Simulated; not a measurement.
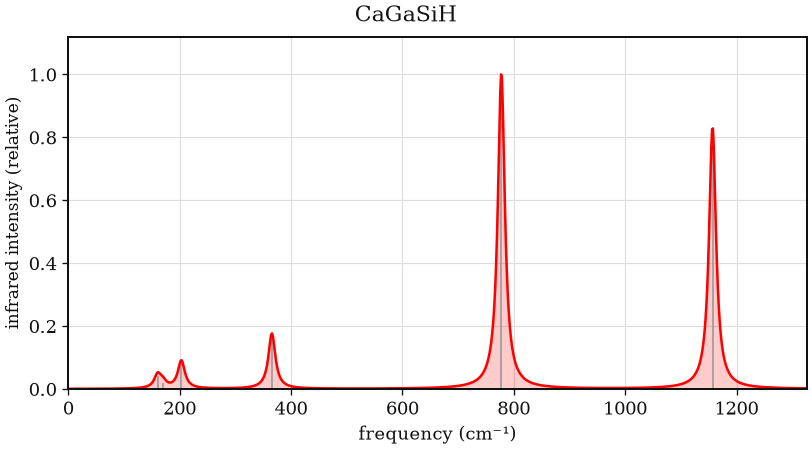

How it was computed, with an electronic-structure code: perturbation theory at the zone centre of a relaxed insulator, optical modes (intensities summed over a level), dielectric tensors and Born charges, a negative frequency is imaginary, spin-unpolarised plane waves. Level: PBEsol.

periodic directions 3; potentials PAW; wave cutoff 420 eV; k mesh 6×6×4.

The given structure:
```cif
data_structure
_symmetry_space_group_name_H-M 'P 1'
_symmetry_Int_Tables_number 1
_cell_length_a 4.0585
_cell_length_b 4.0585
_cell_length_c 4.6085
_cell_angle_alpha 90.000
_cell_angle_beta 90.000
_cell_angle_gamma 120.000
_cell_volume 65.74
loop_
_atom_site_label
_atom_site_type_symbol
_atom_site_fract_x
_atom_site_fract_y
_atom_site_fract_z
_atom_site_occupancy
Ca1 Ca 0.33333 0.66667 0.99564 1
Ga1 Ga 0.00000 0.00000 0.55386 1
Si1 Si 0.66667 0.33333 0.43308 1
H1 H 0.00000 0.00000 0.93292 1
```

Figure. Infrared spectrum of the zone-centre phonons for CaGaSiH, space group P3m1 (No. 156). Lines are broadened by Lorentzians of 15 cm⁻¹ full width; the spectrum is scaled to its strongest line. These are zero-field (TO) frequencies; inactive modes don't show.

The strongest infrared line is at 777.6 cm⁻¹, followed by 1156.9 (83 % of it), 365.5 (18 % of it) and 202.9 (9 % of it).

Limits of the calculation: response not fully shown to be converged on the k mesh; metallic iterate.

Cost: the PBEsol phonon run behind this took 5.1 min (wall time) on 2 threads of Arm Neoverse N1, with a peak memory of 1.6 GiB. The command was `dft run input.yaml --threads 2 --pin off --max-ram 2211MiB --backend cpu --events-out ev --progress --plain --runs-dir out`. The host was shared, so the time is rough. The program was a development build.
